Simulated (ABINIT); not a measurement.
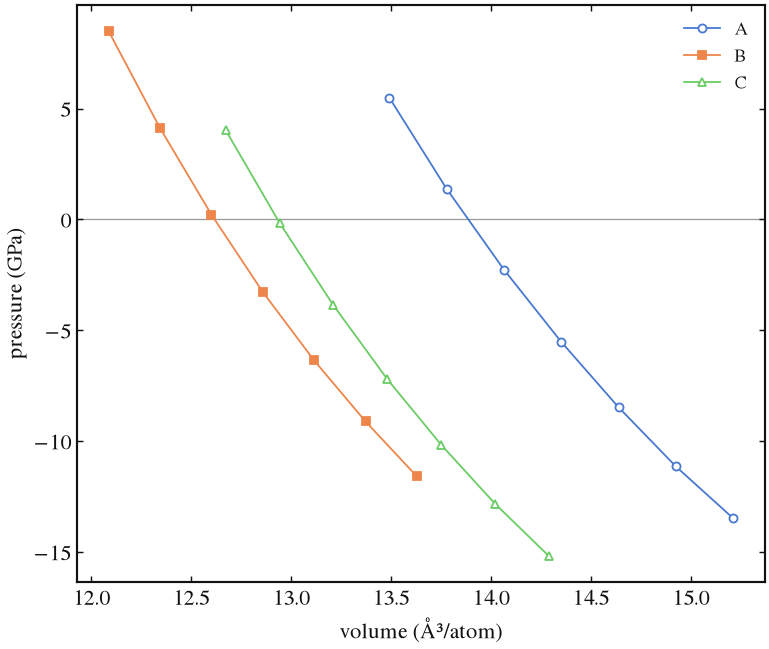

The plot gives the computed pressure against volume, with one curve for each compound, for BaTiO₃, HfPbO₃ and SrNbO₃ (all in space group Pm-3m (No. 221)). The labels are replaced by letters.

How it was computed, with ABINIT 10.8.3: plane-wave DFT, no spin polarisation; energies at scaled volumes of the given cell, shape and fractions fixed, counted from the fit's minimum, third-order Birch-Murnaghan fit. Level: PBEsol.

k mesh 7×7×7; occupations Fermi–Dirac; smearing width 0.05 eV; potentials JTH PAW PBE v2.0; wave cutoff 625.9 eV.

Q: Which letter stands for which compound?

A: A: HfPbO3; B: BaTiO3; C: SrNbO3.

Limits of the calculation: jth ba apart from other sets (BaTiO3); pressures at fixed basis lie under the slope of the energies; spin-orbit coupling left out, heavy elements (HfPbO3).

Timing: 3 timed runs behind this (PBEsol equation of state; inputs of 5 atoms) needed 6.8 to 15 min of wall time each, on one thread of various AMD EPYC, Arm Neoverse and Intel Xeon processors. Launch command: `abinit run.abi > log 2>&1`. The hosts were shared, so the times are rough.
